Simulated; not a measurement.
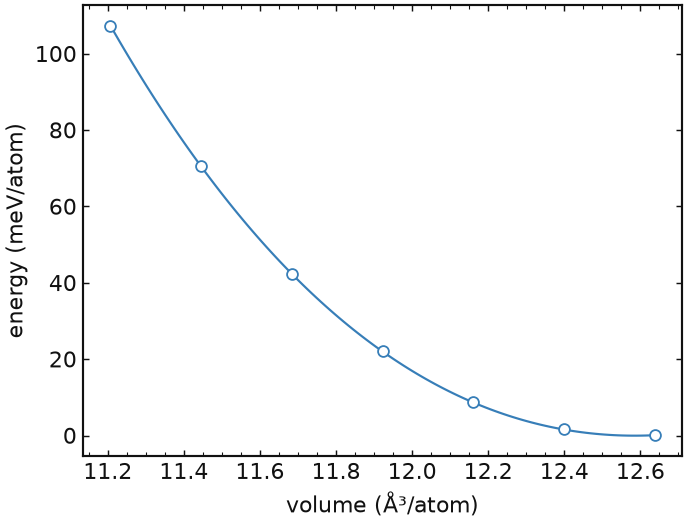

The picture above shows the energy against volume for SnO₂, space group P4_2/mnm (No. 136).

Structure:
```cif
data_structure
_symmetry_space_group_name_H-M 'P 1'
_symmetry_Int_Tables_number 1
_cell_length_a 4.7380
_cell_length_b 4.7380
_cell_length_c 3.1865
_cell_angle_alpha 90.000
_cell_angle_beta 90.000
_cell_angle_gamma 90.000
_cell_volume 71.53
loop_
_atom_site_label
_atom_site_type_symbol
_atom_site_fract_x
_atom_site_fract_y
_atom_site_fract_z
_atom_site_occupancy
Sn1 Sn 0.50000 0.50000 0.50000 1
Sn2 Sn 0.00000 0.00000 0.00000 1
O1 O 0.80710 0.19290 0.50000 1
O2 O 0.69290 0.69290 0.00000 1
O3 O 0.19290 0.80710 0.50000 1
O4 O 0.30710 0.30710 0.00000 1
```

Method: plane-wave DFT, no spin polarisation; energies at scaled volumes of the given cell, shape and fractions fixed, counted from the fit's minimum, third-order Birch-Murnaghan fit. Level: PBE.

- k mesh: 6×6×8
- occupations: Fermi–Dirac
- smearing width: 0.05 eV
- potentials: NC
- wave cutoff: 1240 eV
- density cutoff: 4960 eV

From this curve and the settings, what does the calculation give for the pressure at the same points?

The pressure falls from 27.91 GPa at volume 11.21 Å³/atom to −0.75 GPa at 12.64 Å³/atom, and changes sign near 12.59 Å³/atom.

```
volume (Å³/atom)  pressure (GPa)
           11.21           27.91
           11.45           21.72
           11.68           16.18
           11.92           11.22
           12.16            6.78
           12.40            2.80
           12.64           -0.75
```

Note: the atomic fractions, and in a volume scan the shape, are frozen while scaling, which makes layered, chain and framework solids too stiff.

Run time: the PBE equation of state behind this (6 atoms in its input) took 3 min on 2 threads of Arm Neoverse V1. The host was shared, and the program was a development build.
